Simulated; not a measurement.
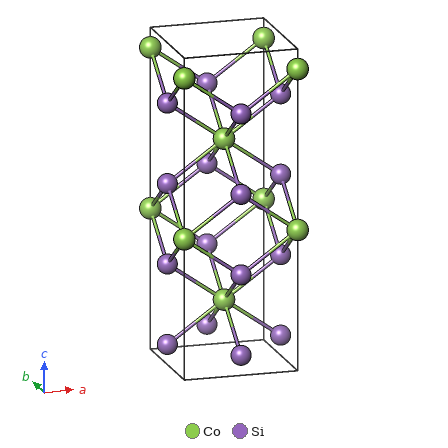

System: CoSi₂, space group Fm-3m (No. 225). The picture shows the cell.

Starting cell:
```
CELL_PARAMETERS angstrom
-2.67994 -2.67994 0.00000
2.67994 -2.67994 0.00000
0.00000 0.00000 10.71976
ATOMIC_POSITIONS crystal
Co 0.50000 0.50000 0.18750
Co 0.00000 0.00000 0.43750
Co 0.50000 0.50000 0.68750
Co 0.00000 0.00000 0.93750
Si 0.50000 0.00000 0.06250
Si 0.00000 0.50000 0.31250
Si 0.50000 0.00000 0.56250
Si 0.00000 0.50000 0.81250
Si 0.50000 0.00000 0.31250
Si 0.00000 0.50000 0.56250
Si 0.50000 0.00000 0.81250
Si 0.00000 0.50000 0.06250
```

How it was computed, with an electronic-structure code: rigid slide of a crystal across a plane by tilting cell vector c, one fault a cell, unrelaxed, by plane-wave density functional theory with PAW datasets, free energies less that of the undisturbed cell; scalar-relativistic. Level: PBE, no spin polarisation.

- wave cutoff: 420 eV
- k mesh: 12×12×5
- occupations: Gaussian
- smearing width: 0.15 eV
- k shift: (0, 0, 0) (mesh steps)
- start: relaxed
- height of the cut: 0 (fraction of cell vector c)
- slip vector: (1, 0) (multiples of cell vectors a and b)

The points at slip 0.6 and 0.8 follow from computed ones by symmetry.

What does the calculation give for the fault energy and shear traction against slip? The slip takes the values 0.0, 0.1, 0.2, 0.3, 0.4, 0.6, 0.8.

The highest fault energy among the points, a lower bound to the barrier to rigid slip along this vector, is 14800 mJ/m² at slip 0.4; no local minimum, hence no metastable fault, shows among the points. The shear traction goes from 0 GPa at slip 0.0 to −95 GPa at 0.8, not monotonically, with a high of 168 GPa at 0.3 and a low of −162 GPa at 0.6.

```csv
slip (fraction of the slip vector),fault energy (mJ/m²),shear traction (GPa)
0.0,0.0,0
0.1,633.3,36
0.2,3022.2,95
0.3,8070.5,168
0.4,14771.4,162
0.6,14771.4,-162
0.8,3022.2,-95
```

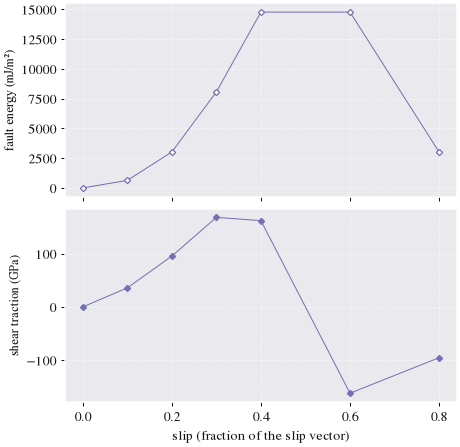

Keep in mind: atoms far too close at some points of the scan; no spin polarisation, a magnetic state may lie lower.

Cost: 5 of the runs behind this (PBE single point; inputs of 12 atoms) took 22 s to 2.9 min of wall time each (median 1.7 min), on 2 threads of AMD EPYC 7R43 (Zen 3). Launch command: `dft run input.yaml --threads 2 --pin off --max-ram 5120MiB --backend cpu --events-out ev --progress --plain --runs-dir out`. The hosts were shared with other jobs. The program was a development build.
